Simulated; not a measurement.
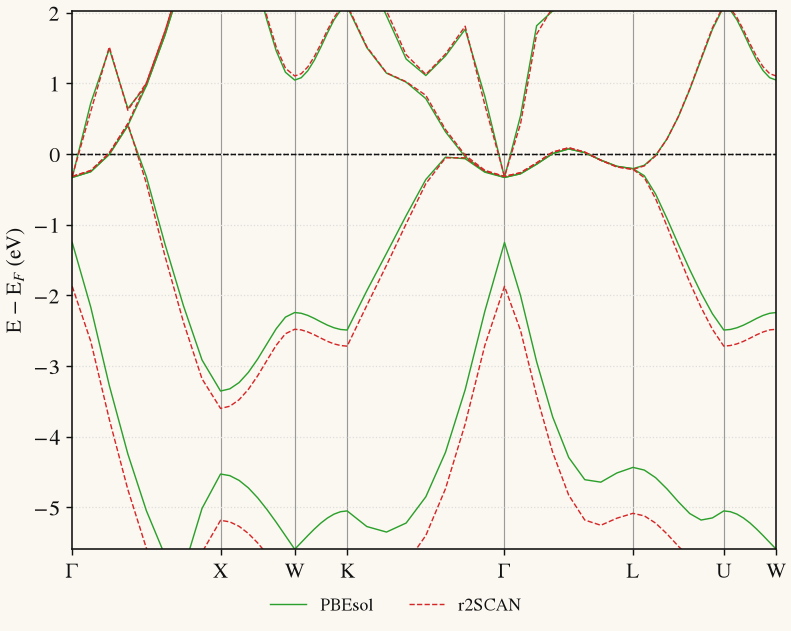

Band structures of fluorite-type ZrH$_{2}$, space group Fm-3m (No. 225), 3 atoms in the primitive cell (cubic a = 4.818 Å), by two methods on the same cell. Each is counted from its own Fermi level.

Question: What changes from one method to the other?

Answer: Both give a metal. Levels within 1 eV of the Fermi level in either run differ by 0.03 eV on average and by 0.12 eV at most (between K and Γ). Filled levels 1 to 5 eV under it lie 0.30 eV higher on average in PBEsol than in r2SCAN.

Settings. PBEsol: all-electron LAPW, no spin polarisation, no spin-orbit coupling, 10×10×10 k mesh, Fermi-Dirac smearing of 0.05 eV. r2SCAN: all-electron LAPW, no spin polarisation, no spin-orbit coupling, 10×10×10 k mesh, Fermi-Dirac smearing of 0.05 eV.

The cell is at −2 GPa in r2SCAN and −5 GPa in PBEsol. The cell is a database's computed one.

Wall time of the runs with 3 atoms in the input: PBEsol band structure, 3.1 s; r2SCAN band structure, 4 s. They ran on 2 threads of Intel Xeon Platinum 8488C (Sapphire Rapids). This isn't a like-for-like benchmark. The hosts were shared, and the program was a development build.
